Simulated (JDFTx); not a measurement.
Geometry relaxation of YNiC2 (part 4 of 4)

The same run, continued: YNiC2 (Amm2, 4 atoms in the cell); Kohn-Sham DFT of a periodic cell, PBE with D3(BJ), PseudoDojo-SR-PBE-0.5-standard, spin-polarised (JDFTx 1.7.0 (patched build)); cutoff 1333.36 eV, 3×3×3 k-mesh, fermi-dirac of 0.05 eV, collinear spins. The structure derives from a Materials Project entry. The settings are looser than a standard set-up, so the numbers are not reference values.

Geometry of the input (Å; fractional positions):
```
3.6105  0.0000  0.0000
0.0000  2.2428  2.9912
0.0000  -2.2428  2.9912
Y  0.0000  0.0031  0.0031
Ni 0.5000  0.6134  0.6134
C  0.5000  0.1506  0.4558
C  0.5000  0.4558  0.1506
```

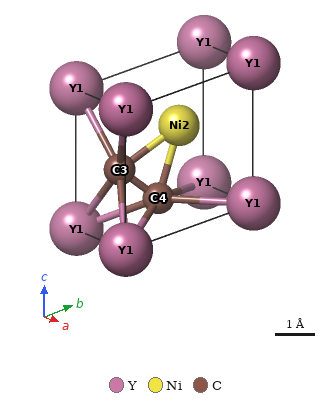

**Figure 1.** The geometry at step 5 of the log (ball-and-stick view of the cell of the calculation, seen slightly off an axis; atoms are numbered from 1 in the order of the input).

## Output, continued
```
-------- Electronic minimization -----------
Will mix electronic density at each iteration.
	FillingsUpdate:  mu: +0.528034010  nElectrons: 37.000000  magneticMoment: [ Abs: 0.00000  Tot: +0.00000 ]
	FillingsUpdate:  mu: +0.528596532  nElectrons: 37.000000  magneticMoment: [ Abs: 0.00000  Tot: +0.00000 ]
SCF: Cycle:  0   F: -214.247333718766043   dF: -5.548e-06   |Residual|: 1.717e-03   |deigs|: 9.681e-07
	FillingsUpdate:  mu: +0.528393457  nElectrons: 37.000000  magneticMoment: [ Abs: 0.00000  Tot: +0.00000 ]
SCF: Cycle:  1   F: -214.247325728694904   dF: +7.990e-06   |Residual|: 2.919e-03   |deigs|: 4.220e-04
	FillingsUpdate:  mu: +0.528529628  nElectrons: 37.000000  magneticMoment: [ Abs: 0.00000  Tot: +0.00000 ]
[... 6 further cycles ...]
SCF: Cycle:  8   F: -214.247339187053257   dF: -5.166e-10   |Residual|: 3.318e-06   |deigs|: 1.044e-06
	FillingsUpdate:  mu: +0.528530479  nElectrons: 37.000000  magneticMoment: [ Abs: 0.00000  Tot: -0.00000 ]
SCF: Cycle:  9   F: -214.247339187269432   dF: -2.162e-10   |Residual|: 2.743e-06   |deigs|: 4.214e-07
SCF: Converged (|Delta E|<1.000000e-09 for 2 iters).

Setting wave functions to eigenvectors of Hamiltonian

Computing DFT-D3 correction:
# coordination-number Y 17.485
# coordination-number Ni 9.243
# coordination-number C 6.585 6.585
# diagonal-C6 Y 451.08
# diagonal-C6 Ni 128.82
# diagonal-C6 C 18.21 18.21
EvdW_6 =   -0.025428
EvdW_8 =   -0.019748
LatticeMinimize: 	Wolfe criterion not satisfied: alpha: 1  (E-E0)/|gdotd0|: 0.289509  gdotd/gdotd0: -1.59446 (taking cubic step)

Computing DFT-D3 correction:
# coordination-number Y 17.478
# coordination-number Ni 9.241
# coordination-number C 6.584 6.584
# diagonal-C6 Y 451.08
# diagonal-C6 Ni 128.82
# diagonal-C6 C 18.21 18.21
EvdW_6 =   -0.025416
EvdW_8 =   -0.019739

-------- Electronic minimization -----------
Will mix electronic density at each iteration.
	FillingsUpdate:  mu: +0.528530479  nElectrons: 37.000000  magneticMoment: [ Abs: 0.00000  Tot: +0.00000 ]
	FillingsUpdate:  mu: +0.528187254  nElectrons: 37.000000  magneticMoment: [ Abs: 0.00000  Tot: +0.00000 ]
SCF: Cycle:  0   F: -214.247339694685877   dF: -2.058e-06   |Residual|: 1.048e-03   |deigs|: 3.549e-07
	FillingsUpdate:  mu: +0.528311500  nElectrons: 37.000000  magneticMoment: [ Abs: 0.00000  Tot: -0.00000 ]
SCF: Cycle:  1   F: -214.247336694626966   dF: +3.000e-06   |Residual|: 1.786e-03   |deigs|: 2.576e-04
	FillingsUpdate:  mu: +0.528227964  nElectrons: 37.000000  magneticMoment: [ Abs: 0.00000  Tot: -0.00000 ]
[... 5 further cycles ...]
SCF: Cycle:  7   F: -214.247341730773826   dF: -5.506e-10   |Residual|: 4.330e-06   |deigs|: 5.029e-07
	FillingsUpdate:  mu: +0.528227474  nElectrons: 37.000000  magneticMoment: [ Abs: 0.00000  Tot: +0.00000 ]
SCF: Cycle:  8   F: -214.247341730962091   dF: -1.883e-10   |Residual|: 1.918e-06   |deigs|: 6.121e-07
SCF: Converged (|Delta E|<1.000000e-09 for 2 iters).

Setting wave functions to eigenvectors of Hamiltonian

Computing DFT-D3 correction:
# coordination-number Y 17.478
# coordination-number Ni 9.241
# coordination-number C 6.584 6.584
# diagonal-C6 Y 451.08
# diagonal-C6 Ni 128.82
# diagonal-C6 C 18.21 18.21
EvdW_6 =   -0.025416
EvdW_8 =   -0.019739
# Lattice vectors:
R =
[      6.71821            0            0  ]
[            0      4.27138     -4.27138  ]
[            0      5.60933      5.60933  ]
unit cell volume = 321.931

# Strain tensor in Cartesian coordinates:
[   -0.0153429            0            0  ]
[            0   0.00781288            0  ]
[            0            0  -0.00765677  ]

# Stress tensor in Cartesian coordinates [Eh/a0^3]:
[ -3.50858e-06            0            0  ]
[            0  4.71389e-06            0  ]
[            0            0 -1.88945e-07  ]

# Ionic positions in lattice coordinates:
ion Y   0.000000000000000   0.005077769702699   0.005077769702699 1
ion Ni   0.500000000000000   0.615224347522975   0.615224347522975 1
ion C   0.500000000000000   0.149581189953316   0.453116692821010 1
ion C   0.500000000000000   0.453116692821010   0.149581189953316 1

# Forces in Cartesian coordinates:
force Y   0.000000000000000  -0.000000000000000   0.000084596663022 1
force Ni   0.000000000000000  -0.000000000000000   0.000087317936344 1
force C   0.000000000000000  -0.000021094007245  -0.000080149164548 1
force C   0.000000000000000   0.000021094007245  -0.000080149164548 1

# Energy components:
   Eewald =     -133.9976819079763857
       EH =       72.6915179844257295
     Eloc =     -201.7474105955281516
      Enl =      -22.5796904449315008
     EvdW =       -0.0451557728869708
      Exc =      -33.7333987460370039
 Exc_core =        6.4834299782735298
       KE =       98.6812732544643580
-------------------------------------
     Etot =     -214.2471162501963136
       TS =        0.0002254807657697
-------------------------------------
        F =     -214.2473417309620913

LatticeMinimize: Iter:   8  F: -214.247341730962091  |grad|_K:  3.225e-04  alpha:  3.897e-01  linmin:  1.158e-03

#--- Lowdin population analysis ---
# oxidation-state Y +0.526
# magnetic-moments Y -0.000
# oxidation-state Ni +0.802
# magnetic-moments Ni +0.000
# oxidation-state C -0.565 -0.565
# magnetic-moments C +0.000 +0.000

Computing DFT-D3 correction:
# coordination-number Y 17.480
# coordination-number Ni 9.241
# coordination-number C 6.585 6.585
# diagonal-C6 Y 451.08
# diagonal-C6 Ni 128.82
# diagonal-C6 C 18.21 18.21
EvdW_6 =   -0.025419
EvdW_8 =   -0.019742

-------- Electronic minimization -----------
Will mix electronic density at each iteration.
	FillingsUpdate:  mu: +0.528227474  nElectrons: 37.000000  magneticMoment: [ Abs: 0.00000  Tot: +0.00000 ]
	FillingsUpdate:  mu: +0.528295606  nElectrons: 37.000000  magneticMoment: [ Abs: 0.00000  Tot: +0.00000 ]
SCF: Cycle:  0   F: -214.247341719289324   dF: -6.991e-08   |Residual|: 1.668e-04   |deigs|: 1.699e-08
	FillingsUpdate:  mu: +0.528274538  nElectrons: 37.000000  magneticMoment: [ Abs: 0.00000  Tot: +0.00000 ]
SCF: Cycle:  1   F: -214.247341639136209   dF: +8.015e-08   |Residual|: 2.968e-04   |deigs|: 4.282e-05
	FillingsUpdate:  mu: +0.528288131  nElectrons: 37.000000  magneticMoment: [ Abs: 0.00000  Tot: +0.00000 ]
[... 2 further cycles ...]
SCF: Cycle:  4   F: -214.247341777486213   dF: -3.315e-10   |Residual|: 8.242e-06   |deigs|: 7.090e-07
	FillingsUpdate:  mu: +0.528288622  nElectrons: 37.000000  magneticMoment: [ Abs: 0.00000  Tot: -0.00000 ]
SCF: Cycle:  5   F: -214.247341777609620   dF: -1.234e-10   |Residual|: 1.908e-06   |deigs|: 7.212e-07
SCF: Converged (|Delta E|<1.000000e-09 for 2 iters).

Setting wave functions to eigenvectors of Hamiltonian

Computing DFT-D3 correction:
# coordination-number Y 17.480
# coordination-number Ni 9.241
# coordination-number C 6.585 6.585
# diagonal-C6 Y 451.08
# diagonal-C6 Ni 128.82
# diagonal-C6 C 18.21 18.21
EvdW_6 =   -0.025419
EvdW_8 =   -0.019742
# Lattice vectors:
R =
[      6.71793            0            0  ]
[            0      4.27124     -4.27124  ]
[            0       5.6091       5.6091  ]
unit cell volume = 321.894

# Strain tensor in Cartesian coordinates:
[   -0.0153831            0            0  ]
[            0   0.00777953            0  ]
[            0            0  -0.00769887  ]

# Stress tensor in Cartesian coordinates [Eh/a0^3]:
[ -4.15159e-06            0            0  ]
[            0  3.36232e-06            0  ]
[            0            0 -6.11696e-07  ]

# Ionic positions in lattice coordinates:
ion Y   0.000000000000000   0.005107810595004   0.005107810595004 1
ion Ni   0.500000000000000   0.615248796546538   0.615248796546538 1
ion C   0.500000000000000   0.149557826773086   0.453085566085372 1
ion C   0.500000000000000   0.453085566085372   0.149557826773086 1

# Forces in Cartesian coordinates:
force Y   0.000000000000000  -0.000000000000000   0.000038448682002 1
force Ni   0.000000000000000   0.000000000000000   0.000006245875863 1
force C   0.000000000000000  -0.000045206976758  -0.000013539580553 1
force C   0.000000000000000   0.000045206976758  -0.000013539580553 1

# Energy components:
   Eewald =     -134.0035385986360552
       EH =       72.6881792206248463
     Eloc =     -201.7385924107104245
      Enl =      -22.5797190863220436
     EvdW =       -0.0451611078971424
      Exc =      -33.7335887323783936
 Exc_core =        6.4834299764258434
       KE =       98.6818743273419017
-------------------------------------
     Etot =     -214.2471164115514171
       TS =        0.0002253660581939
-------------------------------------
        F =     -214.2473417776096198

LatticeMinimize: Iter:   9  F: -214.247341777609620  |grad|_K:  2.627e-04  alpha:  1.000e+00  linmin:  6.677e-03

#--- Lowdin population analysis ---
# oxidation-state Y +0.525
# magnetic-moments Y -0.000
# oxidation-state Ni +0.802
# magnetic-moments Ni +0.000
# oxidation-state C -0.565 -0.565
# magnetic-moments C +0.000 +0.000

Computing DFT-D3 correction:
# coordination-number Y 17.479
# coordination-number Ni 9.241
# coordination-number C 6.585 6.585
# diagonal-C6 Y 451.08
# diagonal-C6 Ni 128.82
# diagonal-C6 C 18.21 18.21
EvdW_6 =   -0.025418
EvdW_8 =   -0.019741

-------- Electronic minimization -----------
Will mix electronic density at each iteration.
	FillingsUpdate:  mu: +0.528288622  nElectrons: 37.000000  magneticMoment: [ Abs: 0.00000  Tot: +0.00000 ]
	FillingsUpdate:  mu: +0.528260242  nElectrons: 37.000000  magneticMoment: [ Abs: 0.00000  Tot: +0.00000 ]
SCF: Cycle:  0   F: -214.247342032966088   dF: -7.049e-08   |Residual|: 1.484e-04   |deigs|: 3.280e-08
	FillingsUpdate:  mu: +0.528242484  nElectrons: 37.000000  magneticMoment: [ Abs: 0.00000  Tot: +0.00000 ]
SCF: Cycle:  1   F: -214.247341971499992   dF: +6.147e-08   |Residual|: 2.423e-04   |deigs|: 3.841e-05
	FillingsUpdate:  mu: +0.528255451  nElectrons: 37.000000  magneticMoment: [ Abs: 0.00000  Tot: +0.00000 ]
[... 2 further cycles ...]
SCF: Cycle:  4   F: -214.247342078119885   dF: -3.384e-10   |Residual|: 5.475e-06   |deigs|: 5.230e-07
	FillingsUpdate:  mu: +0.528255270  nElectrons: 37.000000  magneticMoment: [ Abs: 0.00000  Tot: -0.00000 ]
SCF: Cycle:  5   F: -214.247342078264978   dF: -1.451e-10   |Residual|: 1.247e-06   |deigs|: 5.854e-07
SCF: Converged (|Delta E|<1.000000e-09 for 2 iters).

Setting wave functions to eigenvectors of Hamiltonian

Computing DFT-D3 correction:
# coordination-number Y 17.479
# coordination-number Ni 9.241
# coordination-number C 6.585 6.585
# diagonal-C6 Y 451.08
# diagonal-C6 Ni 128.82
# diagonal-C6 C 18.21 18.21
EvdW_6 =   -0.025418
EvdW_8 =   -0.019741
# Lattice vectors:
R =
[      6.71892            0            0  ]
[            0      4.27067     -4.27067  ]
[            0      5.60924      5.60924  ]
unit cell volume = 321.906

# Strain tensor in Cartesian coordinates:
[   -0.0152385            0            0  ]
[            0   0.00764455            0  ]
[            0            0  -0.00767374  ]

# Stress tensor in Cartesian coordinates [Eh/a0^3]:
[    -3.24e-06            0            0  ]
[            0  1.54855e-06            0  ]
[            0            0 -6.10723e-07  ]

# Ionic positions in lattice coordinates:
ion Y   0.000000000000000   0.005125874359138   0.005125874359138 1
ion Ni   0.500000000000000   0.615244588564645   0.615244588564645 1
ion C   0.500000000000000   0.149543516986488   0.453086020089729 1
ion C   0.500000000000000   0.453086020089729   0.149543516986488 1

# Forces in Cartesian coordinates:
force Y   0.000000000000000  -0.000000000000000   0.000015510143056 1
force Ni   0.000000000000000   0.000000000000000  -0.000020269541812 1
force C   0.000000000000000  -0.000091158688301   0.000007924067711 1
force C   0.000000000000000   0.000091158688301   0.000007924067711 1

# Energy components:
   Eewald =     -133.9991147319624645
       EH =       72.6916740360423290
     Eloc =     -201.7465788423994582
      Enl =      -22.5796879780622106
     EvdW =       -0.0451592165993481
      Exc =      -33.7336272987716583
 Exc_core =        6.4834299772354278
       KE =       98.6819473466485135
-------------------------------------
     Etot =     -214.2471167078689120
       TS =        0.0002253703960525
-------------------------------------
        F =     -214.2473420782649782

LatticeMinimize: Iter:  10  F: -214.247342078264978  |grad|_K:  2.153e-04  alpha:  1.000e+00  linmin: -6.304e-01
LatticeMinimize: Converged (|Delta F|<1.000000e-06 for 2 iters).

#--- Lowdin population analysis ---
# oxidation-state Y +0.525
# magnetic-moments Y -0.000
# oxidation-state Ni +0.802
# magnetic-moments Ni -0.000
# oxidation-state C -0.565 -0.565
# magnetic-moments C +0.000 +0.000

Dumping 'run.eigStats' ...
	eMin: -3.291471 at state 8 ( [ +0.000000 +0.000000 +0.000000 ] spin -1 )
	HOMO: +0.524647 at state 7 ( [ +0.333333 +0.333333 -0.333333 ] spin 1 )
	mu  : +0.528255
	LUMO: +0.539694 at state 12 ( [ +0.333333 +0.000000 +0.000000 ] spin -1 )
	eMax: +0.802719 at state 7 ( [ +0.333333 +0.333333 -0.333333 ] spin 1 )
	HOMO-LUMO gap: +0.015047
	Optical gap  : +0.020283 at state 4 ( [ +0.333333 +0.000000 +0.000000 ] spin 1 )
Done!
```

## Trajectory as extended XYZ (Å, eV, eV/Å), 11 frames, from step=0 to step=10
```
4
Lattice="3.6105 0.0000 0.0000 0.0000 2.2428 2.9912 0.0000 -2.2428 2.9912" Properties=species:S:1:pos:R:3:forces:R:3 step=0 energy=-5829.95257
Y     0.0000    0.0000    0.0188    0.0000   0.0000   0.1283
Ni    1.8053    0.0000    3.6698    0.0000   0.0000   0.2370
C     1.8053   -0.6846    1.8140    0.0000  -0.0808  -0.1828
C     1.8053    0.6846    1.8140    0.0000   0.0808  -0.1828
4
Lattice="3.6074 0.0000 0.0000 0.0000 2.2429 2.9901 0.0000 -2.2429 2.9901" Properties=species:S:1:pos:R:3:forces:R:3 step=1 energy=-5829.95499
Y     0.0000    0.0000    0.0201    0.0000   0.0000   0.1165
Ni    1.8037    0.0000    3.6708    0.0000   0.0000   0.1531
C     1.8037   -0.6855    1.8114    0.0000   0.0179  -0.1349
C     1.8037    0.6855    1.8114    0.0000  -0.0179  -0.1349
4
Lattice="3.5948 0.0000 0.0000 0.0000 2.2435 2.9849 0.0000 -2.2435 2.9849" Properties=species:S:1:pos:R:3:forces:R:3 step=2 energy=-5829.96069
Y     0.0000    0.0000    0.0252    0.0000   0.0000   0.0527
Ni    1.7974    0.0000    3.6709    0.0000   0.0000  -0.0114
C     1.7974   -0.6842    1.8025    0.0000  -0.0259  -0.0205
C     1.7974    0.6842    1.8025    0.0000   0.0259  -0.0205
4
Lattice="3.5828 0.0000 0.0000 0.0000 2.2474 2.9797 0.0000 -2.2474 2.9797" Properties=species:S:1:pos:R:3:forces:R:3 step=3 energy=-5829.96395
Y     0.0000    0.0000    0.0284    0.0000   0.0000   0.0298
Ni    1.7914    0.0000    3.6635    0.0000   0.0000  -0.0098
C     1.7914   -0.6861    1.7982    0.0000   0.0861  -0.0100
C     1.7914    0.6861    1.7982    0.0000  -0.0861  -0.0100
4
Lattice="3.5727 0.0000 0.0000 0.0000 2.2507 2.9756 0.0000 -2.2507 2.9756" Properties=species:S:1:pos:R:3:forces:R:3 step=4 energy=-5829.96587
Y     0.0000    0.0000    0.0308    0.0000   0.0000   0.0000
Ni    1.7864    0.0000    3.6586    0.0000   0.0000   0.0111
C     1.7864   -0.6852    1.7945    0.0000  -0.0163  -0.0056
C     1.7864    0.6852    1.7945    0.0000   0.0163  -0.0056
4
Lattice="3.5689 0.0000 0.0000 0.0000 2.2527 2.9742 0.0000 -2.2527 2.9742" Properties=species:S:1:pos:R:3:forces:R:3 step=5 energy=-5829.96640
Y     0.0000    0.0000    0.0309    0.0000   0.0000   0.0010
Ni    1.7845    0.0000    3.6572    0.0000   0.0000   0.0060
C     1.7845   -0.6860    1.7934    0.0000   0.0319  -0.0035
C     1.7845    0.6860    1.7934    0.0000  -0.0319  -0.0035
4
Lattice="3.5649 0.0000 0.0000 0.0000 2.2546 2.9726 0.0000 -2.2546 2.9726" Properties=species:S:1:pos:R:3:forces:R:3 step=6 energy=-5829.96680
Y     0.0000    0.0000    0.0311    0.0000   0.0000  -0.0027
Ni    1.7824    0.0000    3.6556    0.0000   0.0000   0.0056
C     1.7824   -0.6861    1.7921    0.0000   0.0290  -0.0014
C     1.7824    0.6861    1.7921    0.0000  -0.0290  -0.0014
4
Lattice="3.5556 0.0000 0.0000 0.0000 2.2603 2.9688 0.0000 -2.2603 2.9688" Properties=species:S:1:pos:R:3:forces:R:3 step=7 energy=-5829.96714
Y     0.0000    0.0000    0.0300    0.0000   0.0000   0.0091
Ni    1.7778    0.0000    3.6525    0.0000   0.0000   0.0070
C     1.7778   -0.6866    1.7896    0.0000   0.0405  -0.0077
C     1.7778    0.6866    1.7896    0.0000  -0.0405  -0.0077
4
Lattice="3.5551 0.0000 0.0000 0.0000 2.2603 2.9683 0.0000 -2.2603 2.9683" Properties=species:S:1:pos:R:3:forces:R:3 step=8 energy=-5829.96717
Y     0.0000    0.0000    0.0301    0.0000   0.0000   0.0043
Ni    1.7776    0.0000    3.6524    0.0000   0.0000   0.0045
C     1.7776   -0.6861    1.7890    0.0000  -0.0011  -0.0041
C     1.7776    0.6861    1.7890    0.0000   0.0011  -0.0041
4
Lattice="3.5550 0.0000 0.0000 0.0000 2.2602 2.9682 0.0000 -2.2602 2.9682" Properties=species:S:1:pos:R:3:forces:R:3 step=9 energy=-5829.96717
Y     0.0000    0.0000    0.0303    0.0000   0.0000   0.0020
Ni    1.7775    0.0000    3.6524    0.0000   0.0000   0.0003
C     1.7775   -0.6860    1.7888    0.0000  -0.0023  -0.0007
C     1.7775    0.6860    1.7888    0.0000   0.0023  -0.0007
4
Lattice="3.5555 0.0000 0.0000 0.0000 2.2599 2.9683 0.0000 -2.2599 2.9683" Properties=species:S:1:pos:R:3:forces:R:3 step=10 energy=-5829.96718
Y     0.0000    0.0000    0.0304    0.0000   0.0000   0.0008
Ni    1.7777    0.0000    3.6524    0.0000   0.0000  -0.0010
C     1.7777   -0.6860    1.7888    0.0000  -0.0047   0.0004
C     1.7777    0.6860    1.7888    0.0000   0.0047   0.0004
```

## Key numbers

| quantity | value |
| --- | --- |
| outcome | converged |
| space group (tolerance 0.01 Å) | Amm2 (38) |
| electrons treated | 37 |
| free energy | −5829.9672 eV |
| Fermi energy | 14.375 eV |
| gap on the k-point mesh | none (metallic) |
| net moment of the cell | 0.00 μB |
| integrated absolute moment | 0.00 μB |
| pressure | 0.02 GPa |
| final volume | 47.70 Å³ |
| largest force (length of the vector) at the end | 0.005 eV/Å |
| final cell | a = 3.555 Å, b = 3.731 Å, c = 3.731 Å, α = 74.57°, β = 90.00°, γ = 90.00° |
| hardware | 1 thread of AMD EPYC (Zen 5), 16 GiB of memory available, shared host |

## Notes

The settings depart from the standard set-up of this series, which can bear on the numbers. Points of doubt noted for this run: coarse mesh.
